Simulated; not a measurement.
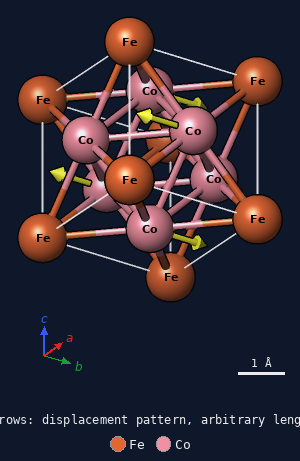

One vibrational mode of solid FeCo₃ at the zone centre. The yellow arrows give the relative displacements of the atoms. A ball-and-stick model of the cell of the calculation, seen from a free direction.

Method: DFT LDA, scalar-relativistic, plane waves, PAW. Settings: plane-wave cutoff 420 eV; k-point mesh 12 × 12 × 12; occupations gaussian; smearing width 0.2 eV; collinear spin.

The frequencies depend somewhat on the k-mesh and the smearing.

Describe the mode and give its frequency.

Answer. This is the T₂u mode (triply degenerate; one member of the set is drawn) at 26.7 meV, the lowest optical level, silent by symmetry (neither infrared- nor Raman-active). The Fe atoms stay at rest; atoms of one kind move against one another, with no net shift of their sublattice.

Time and hardware: the LDA phonon run behind this needed 4.8 min (wall time) on 2 threads of virtual AMD Turin (Zen 5), with a peak memory of 3.3 GiB. The host was shared, so the time is rough. The program was a development build.
